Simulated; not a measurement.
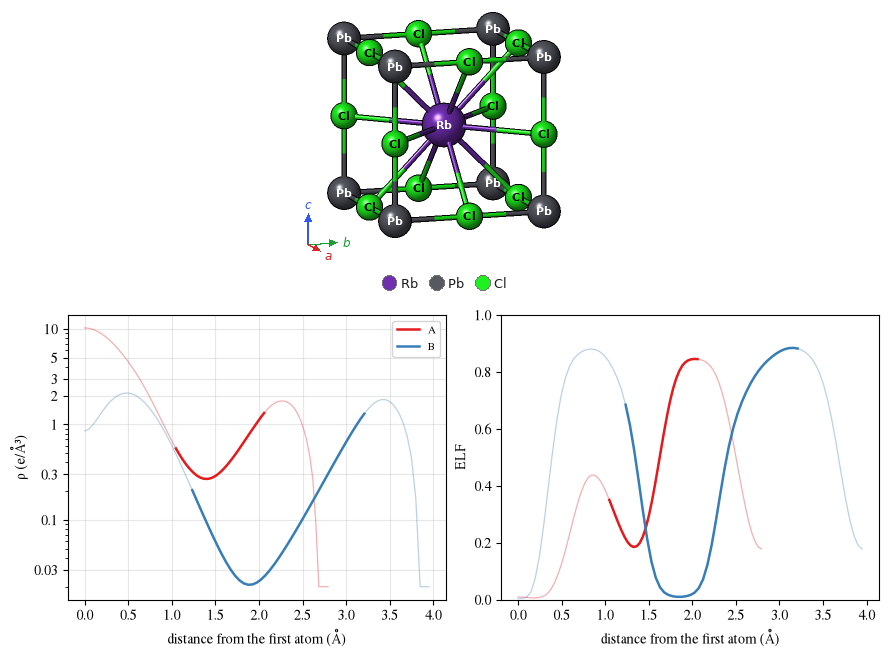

Figure. RbPbCl3. Valence pseudo-density and ELF along straight lines between neighbouring atoms. Thin, pale parts lie inside the atomic spheres. The structure is drawn too.

Space group Pm-3m; a cell that goes back to a database of computed crystals (as listed there, or changed since), not necessarily the ambient phase; started from the database structure prototype, which need not be the ambient phase; changed on purpose from its base cell (hydrostatic strain -0.6%).

Method: DFT, PBE, plane waves, PAW.

Core electrons are frozen (PAW), and the valence fields are smoothed inside the atomic spheres.

```cif
data_structure
_symmetry_space_group_name_H-M 'P 1'
_symmetry_Int_Tables_number 1
_cell_length_a 5.5849
_cell_length_b 5.5849
_cell_length_c 5.5849
_cell_angle_alpha 90.000
_cell_angle_beta 90.000
_cell_angle_gamma 90.000
_cell_volume 174.20
loop_
_atom_site_label
_atom_site_type_symbol
_atom_site_fract_x
_atom_site_fract_y
_atom_site_fract_z
_atom_site_occupancy
Rb1 Rb 0.50000 0.50000 0.50000 1
Pb1 Pb 0.00000 0.00000 0.00000 1
Cl1 Cl 0.50000 0.00000 0.00000 1
Cl2 Cl 0.00000 0.50000 0.00000 1
Cl3 Cl 0.00000 0.00000 0.50000 1
```

Which curve belongs to which contact (Pb–Cl and Rb–Cl)? The first atom named is at distance zero.

Curve A: Pb–Cl (2.79 Å): the density is about 0.27 e/Å³ at the midpoint; the ELF peaks at about 0.85 in the valence shell of Cl, 0.8 Å from its nucleus, and drops to about 0.20 between the two atoms. Curve B: Rb–Cl (3.95 Å): ρ at the midpoint is about 0.02 e/Å³; the ELF is about 0 at the midpoint (a closed-shell, largely ionic contact).

Cost: the PBE single point behind this (5 atoms in its input) took 1.4 s of wall time on 4 threads of Arm Neoverse V1, with a peak memory of 0.47 GiB. The command was `dft run input.yaml --threads 4 --pin off --max-ram 4608MiB --backend cpu --events-out ev --progress --plain --runs-dir out`. The host was shared, so the time is rough. The program was a development build.
